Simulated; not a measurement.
```
In
1.0
     3.33548    0.00000    0.00000
    -1.66774    2.88861    0.00000
     0.00000    0.00000    5.50914
In
2
Cartesian
  1.6678 0.9629 4.1319
  0.0000 1.9258 1.3773
```

Space group P6₃/mmc; a structure from a database of computed crystals, not necessarily the ambient phase.

Level of theory: Kohn-Sham DFT of a periodic cell, r2SCAN0, built-in PAW.

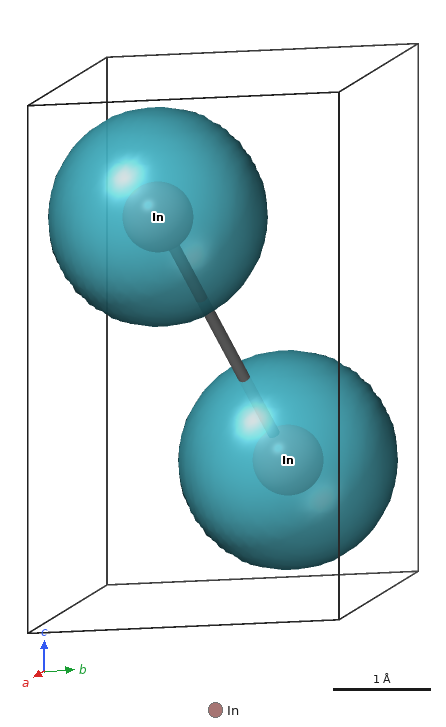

In. Isosurface of the valence electron density at 0.3 e/Å³ (cyan), seen slightly off an axis. Sticks mark near contacts.

In a PAW calculation such maps are meaningful between the atoms, not at the nuclei.

> Which contacts does the surface bridge?

At this value the density breaks into separate islands; it holds about 80 % of the electrons treated as valence (semicore included). It bridges none of the near contacts. It is pinched off along the sampled In–In (3.34 Å) contacts. On the grid the lowest density along these lines, outside the cores, is 0.13 e/Å³ (In–In, 3.34 Å).

Run time: the run behind this (2 atoms in its input) took 18 s of wall time on 2 threads of Arm Neoverse V2, with a peak memory of 0.89 GiB. The host was shared, and the program was a development build.
